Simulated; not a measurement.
**Single-point calculation of Sn₄S₄Cl (part 2 of 2)**

Continued. System: Sn₄S₄Cl (slab, 9 atoms in the cell). Method: DFT PBEsol, scalar-relativistic, plane waves, PAW, spin-polarised; cutoff 420 eV, 7×5×1 k-mesh, Gaussian smearing of 0.05 eV, collinear spins. The structure derives from an entry of the Crystallography Open Database. It belongs to a series of runs on one base structure; here: Cl lifted by -0.30 A from its best place.

Geometry of the input (Å; fractional positions):
```
4.0584  0.0000  0.0000
0.0000  5.7394  0.0000
0.0000  0.0000  25.0876
Sn 0.5000  0.0000  0.3388
S  0.5000  0.5000  0.3388
Sn 0.0000  0.5000  0.4197
S  0.0000  0.0000  0.4197
Sn 0.5000  0.0000  0.5120
S  0.5000  0.5000  0.5190
Sn 0.0000  0.5000  0.5877
S  0.0000  0.0000  0.5803
Cl 0.5000  0.5000  0.6457
```

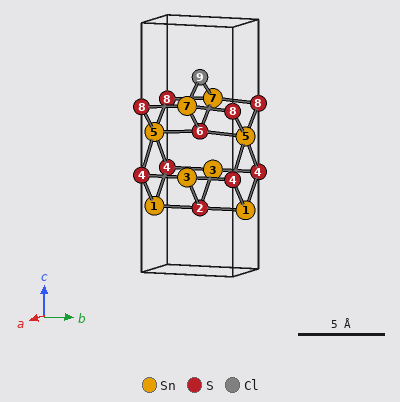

Figure 1. The input geometry (ball-and-stick view of the cell of the calculation, with the vacuum cut short, seen slightly off an axis; atoms are numbered from 1 in the order of the input). An atom can appear more than once, as a periodic image.

### Log, continued
```
SCF iter   1: F=—  HF=-28404.148370 eV  |F-HF|=—  |Δ(HF+E_count)|=         —  Δρ=1.30e-2 (↑1.10e-2 ↓1.30e-2)  dr2=5.71e0  dr2_m=2.10e-1  M=0.176 μB ∫|m|=0.229 μB  β_m=0.30  ethr=3.10e-3  p=-0.000 e·Å  D=-9.36e-8 V/Å  ΔV_dip=0.00 eV  dr2_dipole=3.16e-2  V_vac-E_F(+/−)=5.75/5.75 eV  ⟨swp⟩=11.1  Hψ=5818  notcnv=0  defer=6
efield: sawtooth ramp at fractional position 0.9722 (placed from the atoms, in the widest stretch of the axis that holds none; the zero of the levels goes with the place), width 0.0400; the density the first Hamiltonian is built on has a dipole p = -0.000 e·Å; the dipole correction subtracts the counter field D = -9.36e-8 V/Å, which shifts the + side's vacuum level by +0.00 eV against the − side's; the planar-averaged density in the ramp window peaks in size at 8.9e-8 e/Å³
preconditioner: auto → LDOS  [metal: Δε(μ)=0.023 eV  Ē_g=15.468 eV  σ=0.050 eV  W_gap=0.25  n_scr=78 (ndim 8)  ℏωp=14.3 eV  f_vac=0.574  D(μ)=3.44/eV (n_scr^D=8)]
spin=Collinear: LDOS preconditioning applied to the charge; magnetization (m = ρ↑ − ρ↓) channel mixes plain (no charge-response kernel on spin).
SCF iter   2: F=—  HF=-28403.163492 eV  |F-HF|=—  |Δ(HF+E_count)|=   9.85e-1  Δρ=8.60e-3 (↑7.00e-3 ↓8.60e-3)  dr2=2.05e0  dr2_m=1.13e-1  M=0.144 μB ∫|m|=0.187 μB  β_m=0.30  ethr=3.10e-3  p=-0.050 e·Å  D=-1.55e-2 V/Å  ΔV_dip=0.39 eV  dr2_dipole=1.03e-4  V_vac-E_F(+/−)=5.59/5.20 eV  ⟨swp⟩=2.2  Hψ=1764  notcnv=0  defer=74  κ⁻¹=1.0e0(r=1)
SCF iter   3: F=—  HF=-28402.795075 eV  |F-HF|=—  |Δ(HF+E_count)|=   3.68e-1  Δρ=5.32e-3 (↑4.47e-3 ↓5.32e-3)  dr2=5.78e-1  dr2_m=6.08e-2  M=0.120 μB ∫|m|=0.155 μB  β_m=0.30  ethr=2.36e-3  p=-0.097 e·Å  D=-3.01e-2 V/Å  ΔV_dip=0.76 eV  dr2_dipole=2.82e-2  V_vac-E_F(+/−)=5.42/4.66 eV  ⟨swp⟩=2.6  Hψ=1726  notcnv=0  defer=74  κ⁻¹=1.8e-2(r=2)
SCF iter   4: F=—  HF=-28402.748187 eV  |F-HF|=—  |Δ(HF+E_count)|=   4.69e-2  Δρ=3.66e-3 (↑3.20e-3 ↓3.66e-3)  dr2=2.79e-1  dr2_m=3.35e-2  M=0.092 μB ∫|m|=0.121 μB  β_m=0.30  ethr=6.64e-4  p=-0.096 e·Å  D=-2.98e-2 V/Å  ΔV_dip=0.75 eV  dr2_dipole=7.82e-3  V_vac-E_F(+/−)=5.37/4.63 eV  ⟨swp⟩=2.1  Hψ=1614  notcnv=0  defer=74  κ⁻¹=4.3e-3(r=3)
SCF iter   5: F=—  HF=-28402.720894 eV  |F-HF|=—  |Δ(HF+E_count)|=   2.73e-2  Δρ=2.45e-3 (↑2.44e-3 ↓2.45e-3)  dr2=1.25e-1  dr2_m=1.86e-2  M=0.073 μB ∫|m|=0.097 μB  β_m=0.30  ethr=3.20e-4  p=-0.111 e·Å  D=-3.43e-2 V/Å  ΔV_dip=0.86 eV  dr2_dipole=1.50e-2  V_vac-E_F(+/−)=5.32/4.46 eV  ⟨swp⟩=2.6  Hψ=1774  notcnv=0  defer=74  κ⁻¹=2.9e-3(r=4)
SCF iter   6: F=—  HF=-28402.707635 eV  |F-HF|=—  |Δ(HF+E_count)|=   1.33e-2  Δρ=1.71e-3 (↑1.70e-3 ↓1.71e-3)  dr2=3.66e-2  dr2_m=1.05e-2  M=0.055 μB ∫|m|=0.076 μB  β_m=0.30  ethr=1.44e-4  p=-0.104 e·Å  D=-3.23e-2 V/Å  ΔV_dip=0.81 eV  dr2_dipole=3.80e-3  V_vac-E_F(+/−)=5.32/4.51 eV  ⟨swp⟩=2.1  Hψ=1586  notcnv=0  defer=74  κ⁻¹=6.6e-4(r=5)
SCF iter   7: F=—  HF=-28402.705972 eV  |F-HF|=—  |Δ(HF+E_count)|=   1.66e-3  Δρ=1.13e-3 (↑1.13e-3 ↓1.08e-3)  dr2=4.94e-3  dr2_m=5.83e-3  M=0.043 μB ∫|m|=0.061 μB  β_m=0.30  ethr=4.21e-5  p=-0.098 e·Å  D=-3.03e-2 V/Å  ΔV_dip=0.76 eV  dr2_dipole=1.10e-4  V_vac-E_F(+/−)=5.35/4.59 eV  ⟨swp⟩=2.2  Hψ=1828  notcnv=0  defer=76  κ⁻¹=1.7e-4(r=6)
SCF iter   8: F=—  HF=-28402.708203 eV  |F-HF|=—  |Δ(HF+E_count)|=   2.23e-3  Δρ=8.15e-4 (↑8.15e-4 ↓8.00e-4)  dr2=1.64e-3  dr2_m=3.27e-3  M=0.035 μB ∫|m|=0.049 μB  β_m=0.39  ethr=5.67e-6  p=-0.098 e·Å  D=-3.03e-2 V/Å  ΔV_dip=0.76 eV  dr2_dipole=1.75e-4  V_vac-E_F(+/−)=5.36/4.60 eV  ⟨swp⟩=2.0  Hψ=1628  notcnv=0  defer=76
Mixer restart at iter 8: flushing history
spin-set hold released at iteration 8 (site moments contracting): the magnetisation degrees of freedom join the quasi-Newton model from the next iteration; the mixer history was flushed
SCF iter   9: F=—  HF=-28402.709660 eV  |F-HF|=—  |Δ(HF+E_count)|=   1.46e-3  Δρ=5.55e-4 (↑5.55e-4 ↓5.36e-4)  dr2=8.20e-4  dr2_m=1.50e-3  M=0.026 μB ∫|m|=0.036 μB  β_m=0.62  ethr=1.88e-6  p=-0.098 e·Å  D=-3.03e-2 V/Å  ΔV_dip=0.76 eV  dr2_dipole=1.08e-4  V_vac-E_F(+/−)=5.37/4.60 eV  ⟨swp⟩=2.0  Hψ=1434  notcnv=0  defer=76
density mixer auto → msr1: a metal under ldos (density of states about μ 0.41 of a free-electron gas's, 78 screened modes)
SCF iter  10: F=—  HF=-28402.710932 eV  |F-HF|=—  |Δ(HF+E_count)|=   1.27e-3  Δρ=5.06e-5 (↑5.06e-5 ↓4.92e-5)  dr2=6.45e-5  dr2_m=1.00e-5  M=0.005 μB ∫|m|=0.007 μB  β_m=0.70  ethr=9.43e-7  p=-0.097 e·Å  D=-3.02e-2 V/Å  ΔV_dip=0.76 eV  dr2_dipole=1.35e-5  V_vac-E_F(+/−)=5.37/4.61 eV  ⟨swp⟩=2.3  Hψ=1781  notcnv=0  defer=76
SCF iter  11: F=—  HF=-28402.710968 eV  |F-HF|=—  |Δ(HF+E_count)|=   3.57e-5  Δρ=2.39e-5 (↑2.39e-5 ↓2.25e-5)  dr2=1.15e-5  dr2_m=2.13e-6  M=0.002 μB ∫|m|=0.003 μB  β_m=0.76  ethr=7.41e-8  p=-0.097 e·Å  D=-3.02e-2 V/Å  ΔV_dip=0.76 eV  dr2_dipole=3.93e-6  V_vac-E_F(+/−)=5.37/4.61 eV  ⟨swp⟩=2.0  Hψ=1831  notcnv=0  defer=76
SCF iter  12: F=—  HF=-28402.710971 eV  |F-HF|=—  |Δ(HF+E_count)|=   3.38e-6  Δρ=7.49e-6 (↑6.78e-6 ↓7.49e-6)  dr2=2.72e-6  dr2_m=8.13e-8  M=0.000 μB ∫|m|=0.001 μB  β_m=0.68  ethr=1.32e-8  p=-0.097 e·Å  D=-3.01e-2 V/Å  ΔV_dip=0.75 eV  dr2_dipole=1.54e-7  V_vac-E_F(+/−)=5.37/4.62 eV  ⟨swp⟩=2.0  Hψ=2126  notcnv=0  defer=76
SCF iter  13: F=—  HF=-28402.710971 eV  |F-HF|=—  |Δ(HF+E_count)|=   2.43e-7  Δρ=2.19e-6 (↑2.08e-6 ↓2.19e-6)  dr2=2.01e-7  dr2_m=1.34e-8  M=0.000 μB ∫|m|=0.000 μB  β_m=0.73  ethr=3.13e-9  p=-0.097 e·Å  D=-3.01e-2 V/Å  ΔV_dip=0.75 eV  dr2_dipole=6.36e-8  V_vac-E_F(+/−)=5.37/4.62 eV  ⟨swp⟩=2.0  Hψ=2123  notcnv=0  defer=76
SCF iter  14: F=—  HF=-28402.710971 eV  |F-HF|=—  |Δ(HF+E_count)|=   2.10e-8  Δρ=8.13e-7 (↑7.72e-7 ↓8.13e-7)  dr2=3.65e-8  dr2_m=7.61e-10  M=0.000 μB ∫|m|=0.000 μB  β_m=0.68  ethr=1.15e-10  p=-0.097 e·Å  D=-3.01e-2 V/Å  ΔV_dip=0.75 eV  dr2_dipole=7.01e-9  V_vac-E_F(+/−)=5.37/4.62 eV  ⟨swp⟩=22.0  Hψ=10507  notcnv=0
SCF iter  15: F=—  HF=-28402.710971 eV  |F-HF|=—  |Δ(HF+E_count)|=  6.91e-10  Δρ=3.38e-7 (↑3.38e-7 ↓3.09e-7)  dr2=3.39e-9  dr2_m=2.45e-10  M=-0.000 μB ∫|m|=0.000 μB  β_m=0.71  ethr=4.19e-11  p=-0.097 e·Å  D=-3.01e-2 V/Å  ΔV_dip=0.75 eV  dr2_dipole=2.27e-10  V_vac-E_F(+/−)=5.37/4.62 eV  ⟨swp⟩=8.7  Hψ=7726  notcnv=0
SCF iter  16: F=-28402.710971 eV  HF=-28402.710971 eV  |F-HF|=9.06e-10  |Δ(HF+E_count)|=   4.21e-9  Δρ=1.45e-7 (↑1.45e-7 ↓1.19e-7)  dr2=4.60e-10  dr2_m=5.57e-11  M=-0.000 μB ∫|m|=0.000 μB  ethr=3.89e-12  p=-0.097 e·Å  D=-3.01e-2 V/Å  ΔV_dip=0.75 eV  dr2_dipole=7.98e-11  V_vac-E_F(+/−)=5.37/4.62 eV  ⟨swp⟩=8.4  Hψ=7158  notcnv=0
SCF 1 converged in 16 iterations: F = -28402.710971 eV  dr2 = 4.60e-10
  greatest PAW one-centre occupation: 0.994 electrons in one spin orbital (limit 2), on the Sn atom at site 6 (counted from 0), in its partial waves of l = 2
WARN: the starting moments were not kept: the SCF closed with an absolute magnetisation of 1.8e-5 μB, where they sum to 1 μB in size (1 site). That is at most 0.1 of that sum. Measured as dr2_m measures the in/out step, that magnetisation stands 2.2e-11 eV from none, at or under the dr2_threshold of 1.0e-7 eV: it is no larger than a step whose dr2_m would equal this threshold. The system may hold no moment; this SCF shows only that its start led to no more than that. To try another start: raise the starting moments (crystal.atoms[].spin, magnetization.per_species, magnetization.initial_magnetization, or on a non-collinear deck that types none of these the spinor_matrix: blocks that start its atoms; where the total moment is fixed, keep their sum and leave initial_magnetization as it is; typed ones take the place of any that the run laid by itself, positive ones on a crystal's lanthanoids without a Hubbard term where scf.initial_density.shell_occupations: [] is typed) or, if the notice of its spin-set hold's release reads "site moments contracting" or "site moments show no strong build", lengthen the hold (scf.mixing.spin_hold: { on: { confirm: 4 } }). Each may lead to a state that holds a moment. A second SCF, from the converged charge density, with the starting moments and any scf.initial_density.shell_occupations laid on it anew, would have followed, and was not run: the deck does not ask for one (magnetization.retry_lost_moments is false, the default). To let it run, set magnetization.retry_lost_moments: true and run the deck again, where that key's refused combinations let it; where memory then withholds it, that run's warning says so.
WARN: The output density's exchange-correlation potential varies sharply where the density is thin. Do not read a vacuum level from v_tot or v_xc, or from such a field of the output density. On a cell that repeats whose density bears no net charge and no dipole along the vacuum's axis use v_es (v_loc + v_h of the components); under efield.dipole_correction with no amplitude use v_es + v_field, which holds any external_charges[].barrier, or the levels of the report's work_function block, which leave it out; under a non-zero efield.amplitude the vacuum is tilted and has no level; on a cell that repeats and bears such a dipole with no correction it is tilted too, and efield.dipole_correction with no amplitude gives each side of its ramp a level where efield: is served; in a cell that repeats whose density bears a net charge (total_charge, or a fill off its count) it is curved and has none; of a slab under crystal.periodic whose density bears no net charge use v_es, which has a level on each side, short of where the two are joined; of another it falls or rises all the way out and has none; of a slab beside external_charges read slab_vacuum_level instead, which it has where they leave it neutral. The grid or the basis barely resolves most such structure, and the values can differ between equally converged runs; as a rule a tighter scf.convergence.dr2_threshold does not remove it. Where the density itself ripples (under the LDA too) a higher basis.ecutwfc lessens it. The files hold the spikes' plane waves up to the density's cutoff. Files: v_tot_of_output_density and the like, and their columns of v_z.tsv (output.write_potential); v_xc_of_output_density and the like, and their columns of v_comp_z.tsv (output.write_potential_components). Measured: with its Gaussian average of σ = 0.25 Å subtracted twice, the exchange-correlation potential is over 0.1 eV at 85 of the grid points where the equally averaged density (valence and model cores) is under 1e-3 e/Å³, and 0.330 eV at the most among them, at an averaged density of 6.2e-4 e/Å³. The input density's (outcome.potential() and, of a run that writes arrays, v_tot and v_xc) is over 0.1 eV, so measured, at 90 points of its own thin density, 0.329 eV at the most. See output.write_potential in the manual, Limitations
SCF converged after 16 iterations
Magnetization: -0.0000 μB (43.5000 up, 43.5000 down)
Absolute magnetization: 0.0000 μB (∫|ρ↑−ρ↓|, with the PAW one-centre terms)
Spin contamination: 0.0000 ħ² per cell (⟨S²⟩ above its minimum at these occupations)
Per-site moments (μB) at R_I (Å): [(-1.471870546701911e-7, 1.18375265509875), (-1.219468993908124e-6, 1.18375265509875), (-5.701401626535578e-7, 1.18375265509875), (-8.333524592584102e-9, 1.18375265509875), (1.6198656328717957e-7, 1.0955401095425557), (-4.047471895679487e-6, 1.0977340006888148), (-1.5321068885832234e-6, 1.0300468102120959), (-3.080915711315876e-7, 1.0955401095425557), (-1.1107534159722847e-6, 1.0300468102120959)]
Free energy (F): -28402.710971 eV
Harris-Foulkes:  -28402.710971 eV  (|F-HF|=9.06e-10)
Internal energy: -28402.706212 eV  (E = F + TS)
E sigma→0 (E₀):  -28402.708592 eV
Entropy (-TS):   -0.004759 eV (-0.529 meV/atom)
Fermi energy:    -0.261589 eV
Dipole field:    D = -0.030072 V/Å  (p = -0.097114 e·Å, saw-weighted, corrected)
Work function:   Φ+ = 5.3697 eV   Φ− = 4.6153 eV
Levels:          The Fermi level and band energies are counted from a zero that moves with the ramp; work functions are not
--- Per-component energies (eV) ---
  E_band       = -1141.208385
  E_kinetic    = 1323.933742
  E_local      = -55364.175402  (includes V_loc(G=0)·N_el)
  E_nonlocal   = 20.800094
  E_hartree    = 27576.195232
  E_xc         = -2005.739183
  E_vxc        = -854.830671  (∫ρ·V_xc dr)
  E_paw        = -19228.172191  (= ΣΔE_a)
  E_vpaw       = -1418.465954  (= ΣTr[D̂ρ^β])
  E_aug_tail   = 0.000099  (compensation charges beyond the density's cutoff)
  E_efield     = 0.001460  (sawtooth field / dipole correction)
  E_vefield    = -0.860205  (∫n·V_field dr)
  E_ewald      = 19272.984348
  E_core_change = 1.465588  (= ΣΔE_core)
  E_smearing   = -0.004759  (= −TS)
  E_closure    = -0.000000  (closes the sum)
  Σ components = -28402.710971   (vs F -28402.710971, Δ=0.00e0)
--- Forces (eV/Å), atoms counted from 1 ---
  atom   1  Sn     0.00000000     0.00000000     0.98505655
  atom   2  S      0.00000000     0.00000000     1.15359245
  atom   3  Sn     0.00000000    -0.00000000    -0.78416933
  atom   4  S      0.00000000    -0.00000000    -1.08804018
  atom   5  Sn     0.00000000    -0.00000000    -0.02018662
  atom   6  S      0.00000000    -0.00000000    -1.14844005
  atom   7  Sn     0.00000000    -0.00000000    -1.03488309
  atom   8  S      0.00000000     0.00000000     0.29745996
  atom   9  Cl     0.00000000     0.00000000     1.63961115
  max |Σ_I F_I| component: 8.22e-7 eV/Å
--- Stress (GPa, compression-positive) ---
       -0.178537      -0.000000       0.000000
       -0.000000      -1.471139      -0.000000
        0.000000      -0.000000      -0.305957
  P = ⅓ Tr σ = -0.6519 GPa (-6.519 kbar)
--- Band table (eV; the first three rows and the last of 24) ---
  k-point 0 ↑: bands = ["-21.9519", "-21.9467", "-21.8955", "-21.8811", "-21.8600", "-21.7624", "-21.7465", "-21.7176", "-21.7068", "-21.6969", "-21.4986", "-21.4746", "-21.4616", "-21.4569", "-21.4511", "-21.3826", "-21.3433", "-21.3383", "-21.3350", "-21.3218", "-16.2727", "-13.7462", "-13.1456", "-12.3699", "-12.0226", "-7.4120", "-6.5504", "-6.3652", "-5.8002", "-5.4089", "-5.2037", "-4.9840", "-3.8593", "-3.3435", "-3.2768", "-3.1035", "-2.6996", "-2.6939", "-2.4769", "-2.1978", "-1.7273", "-1.5275", "-1.4340", "-0.6351", "1.0273", "2.0611", "2.5489", "2.5602", "3.5818", "3.5823", "3.6791", "4.0224", "4.0524"]
  k-point 1 ↑: bands = ["-21.9509", "-21.9467", "-21.8951", "-21.8812", "-21.8600", "-21.7622", "-21.7466", "-21.7176", "-21.7056", "-21.6969", "-21.4973", "-21.4747", "-21.4616", "-21.4566", "-21.4511", "-21.3814", "-21.3434", "-21.3386", "-21.3349", "-21.3217", "-16.2654", "-13.6504", "-13.0835", "-12.5294", "-12.0938", "-7.6371", "-6.9120", "-6.8415", "-5.8904", "-5.1838", "-5.0854", "-4.1300", "-3.6103", "-3.2605", "-3.2035", "-2.8313", "-2.6274", "-2.5714", "-2.3186", "-1.8874", "-1.6977", "-1.5910", "-1.1012", "-0.5310", "0.8988", "1.5977", "2.4719", "2.4904", "3.0286", "3.3241", "3.3259", "3.6643", "3.9431"]
  k-point 2 ↑: bands = ["-21.9494", "-21.9468", "-21.8945", "-21.8813", "-21.8601", "-21.7619", "-21.7467", "-21.7177", "-21.7037", "-21.6970", "-21.4954", "-21.4748", "-21.4618", "-21.4560", "-21.4510", "-21.3796", "-21.3435", "-21.3389", "-21.3348", "-21.3215", "-16.2534", "-13.3796", "-13.0228", "-12.8320", "-12.2427", "-7.7743", "-7.4803", "-6.9872", "-6.5844", "-5.1510", "-4.2954", "-3.4912", "-3.0719", "-3.0306", "-2.6813", "-2.6488", "-2.5091", "-2.4092", "-2.2685", "-1.7380", "-1.3741", "-0.9556", "-0.3304", "-0.2782", "0.8084", "0.9896", "1.7952", "2.0297", "2.1869", "2.4355", "2.6869", "2.8780", "3.0802"]
  k-point 11 ↓: bands = ["-22.0061", "-21.9022", "-21.8799", "-21.8753", "-21.8689", "-21.7583", "-21.7408", "-21.7235", "-21.7008", "-21.6964", "-21.4813", "-21.4810", "-21.4637", "-21.4611", "-21.4462", "-21.3639", "-21.3572", "-21.3509", "-21.3377", "-21.3053", "-15.9627", "-12.7839", "-12.6649", "-12.4332", "-11.9322", "-8.8558", "-7.8105", "-7.3331", "-7.2579", "-5.4452", "-5.2574", "-4.3886", "-3.8988", "-3.6509", "-3.2279", "-2.9779", "-2.8110", "-2.5412", "-2.3713", "-2.1384", "-1.1616", "-0.9661", "-0.6711", "0.2732", "0.6611", "1.3856", "1.6625", "2.0733", "2.1251", "2.3411", "2.7644", "3.0576", "3.7053"]
--- Löwdin populations: 9 sites ---
  site symbol       q [e]    m [muB]
     0     Sn     13.5329    -0.0000
     1      S      6.4249    -0.0000
     2     Sn     13.5688    -0.0000
     3      S      6.3341     0.0000
     4     Sn     13.5727     0.0000
     5      S      6.3460    -0.0000
     6     Sn     13.2981    -0.0000
     7      S      6.3472    -0.0000
     8     Cl      7.2271    -0.0000
  spilling = 0.004003 (of n_electrons = 87.000000)
```

### File populations.tsv
```
# site	symbol	l	j	q_up	q_dn
# orbitals = lowdin
# n_electrons = 87.000000
# spilling = 0.004003
0	Sn	0_5S	-	0.944021	0.944021
0	Sn	1_5P	-	0.823210	0.823211
0	Sn	2_4D	-	4.999200	4.999200
1	S	0_3S	-	0.914564	0.914564
1	S	1_3P	-	2.297903	2.297904
2	Sn	0_5S	-	0.939096	0.939096
2	Sn	1_5P	-	0.845955	0.845955
2	Sn	2_4D	-	4.999327	4.999327
3	S	0_3S	-	0.900709	0.900709
3	S	1_3P	-	2.266330	2.266330
4	Sn	0_5S	-	0.912642	0.912642
4	Sn	1_5P	-	0.874916	0.874916
4	Sn	2_4D	-	4.998779	4.998779
5	S	0_3S	-	0.887419	0.887419
5	S	1_3P	-	2.285584	2.285589
6	Sn	0_5S	-	0.815965	0.815968
6	Sn	1_5P	-	0.834303	0.834303
6	Sn	2_4D	-	4.998768	4.998768
7	S	0_3S	-	0.890572	0.890572
7	S	1_3P	-	2.283029	2.283029
8	Cl	0_3S	-	0.935741	0.935741
8	Cl	1_3P	-	2.677828	2.677830
```

### Key numbers

| quantity | value |
| --- | --- |
| outcome | converged |
| electrons treated | 87 |
| free energy | −28402.7110 eV |
| work function, top face | 5.37 eV |
| work function, bottom face | 4.62 eV |
| Fermi energy | −0.262 eV |
| gap on the k-point mesh | none (metallic) |
| net moment of the cell | 0.00 μB |
| integrated absolute moment | 0.00 μB |
| work function (upper face) | 5.37 eV |
| largest force (length of the vector) | 1.640 eV/Å |
| hardware | 4 threads of Intel Xeon @ 2.50GHz (Skylake/Cascade Lake), 192 GiB of memory available, shared host |
| wall time | 58 s (CPU time 3.5 min) |
| peak memory | 1.5 GiB |

### Remarks

Warnings of the run: starting moments were lost or changed; the exchange-correlation potential is rough where the density is thin.
